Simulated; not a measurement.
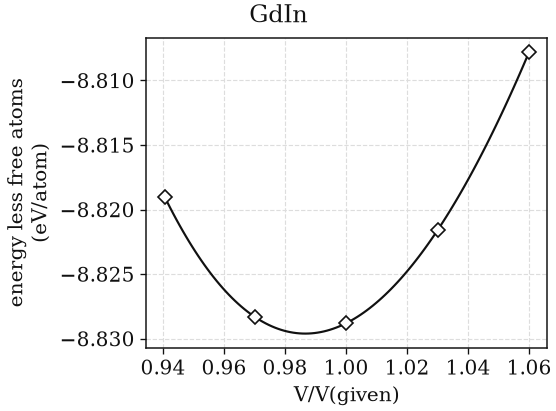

The figure shows the energy less free atoms against V/V(given) for GdIn, space group Pm-3m (No. 221).

Starting cell:
```yaml
crystal:
  lattice:
    - [3.83000, 0.00000, 0.00000]
    - [0.00000, 3.83000, 0.00000]
    - [0.00000, 0.00000, 3.83000]
  atoms:
    - { symbol: Gd, position: [0.00000, 0.00000, 0.00000] }
    - { symbol: In, position: [0.50000, 0.50000, 0.50000] }
```

Computed with an electronic-structure code: periodic Kohn-Sham DFT of a crystal at fixed atoms, scaled to the stated factor times the given cell; pressure positive in compression, energy less spherical unpolarised free atoms. Level: PBE, collinear spin. The state reached is ferromagnetic.

```
           setting              value
            method  all-electron LAPW
        relativity             scalar
            k mesh           10×10×10
       occupations        Fermi–Dirac
    smearing width            0.05 eV
basis error target     0.5 (meV/atom)
           nucleus           Gaussian
```

V(given) is 28.09 Å³/atom.

From this curve and the settings, what does the calculation give for the pressure and cell moment at the same points?

The pressure falls from 2.757 GPa at V/V(given) 0.941 to −3.179 GPa at 1.060, and changes sign near 0.987. The cell moment stays at about 7.173 μB.

```json
{"V/V(given)": "0.941", "pressure (GPa)": "2.757", "cell moment (μB)": "7.172"}
{"V/V(given)": "0.970", "pressure (GPa)": "0.914", "cell moment (μB)": "7.175"}
{"V/V(given)": "1.000", "pressure (GPa)": "-0.680", "cell moment (μB)": "7.176"}
{"V/V(given)": "1.030", "pressure (GPa)": "-2.033", "cell moment (μB)": "7.173"}
{"V/V(given)": "1.060", "pressure (GPa)": "-3.179", "cell moment (μB)": "7.168"}
```

Keep in mind: no spin-orbit coupling on heavy atoms; open f shell, the state may not be the lowest.

Cost: 5 timed runs behind this (inputs of 2 atoms) took 88 s to 2.1 min of wall time each (median 1.7 min), on one thread of Intel Xeon Platinum 8259CL (Skylake/Cascade Lake). Launch command: `dft run input.yaml --threads 1 --pin off --max-ram 3072MiB --backend cpu --events-out ev --progress --plain --runs-dir out`. The hosts were shared, so the times are rough. The program was a development build.
